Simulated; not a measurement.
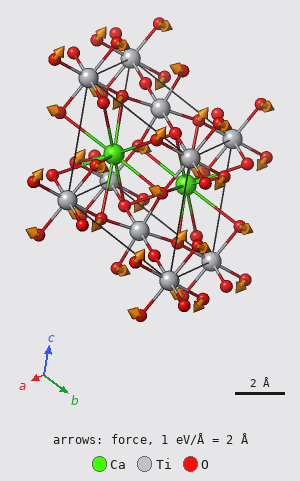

Starting geometry of a crystal of CaTiO₃ (set up in I4/mcm) with the computed forces as orange arrows. Style: ball-and-stick. Shown: the cell of the calculation, slightly off an axis.

The start goes back to a measured structure.

Method: DFT, PAW plane waves, PBE. Settings: plane-wave cutoff 420 eV; k-point mesh 6 × 6 × 6; occupations fermi dirac; smearing width 0.0869 eV; no spin polarisation; cell and atoms relaxed; force threshold 0.03 eV/Å; at most 80 steps.

Q: What follows when this structure is relaxed?

A: It isn't relaxed: the largest force vector, on O atoms, is 0.37 eV/Å. The atoms end up moving mostly along the starting forces (cosine between the two patterns 1.00). The largest moves relative to the cell, 0.28 Å, are those of O atoms. Ca and Ti stay in place. The volume changes by +0.5 %, with a = b = c 5.440 → 5.471 Å (+0.6 %), α 120.0° → 120.8°, β 120.0° → 120.8°, γ 89.9° → 88.7°. Some distances before and after: Ca–O 2.840 → 3.067 Å, Ca–O 2.605 → 2.442 Å, O–Ti 1.930 → 1.964 Å, Ca–O 2.719 → 2.704 Å. Bond angles that change, for instance: Ti–O–Ti 170.1° → 153.5°, Ca–O–Ca 95.2° → 106.5°, Ca–O–Ti 93.3° → 97.9°. The space group stays I4/mcm (No. 140). Over 6 accepted moves (8 points after the start) the energy falls by 37.6 meV per atom. The largest force component goes from 0.26 to under 0.0001 eV/Å. The pressure goes from 4.56 to 0.00 GPa. The SCF was repeated twice at an unchanged geometry on a basis and grid sized afresh for the cell, which shifted the energy by 0.3 meV per atom at most. Cost: 110 s on 2 threads of Arm Neoverse V1 (shared host), peak memory 0.51 GiB.
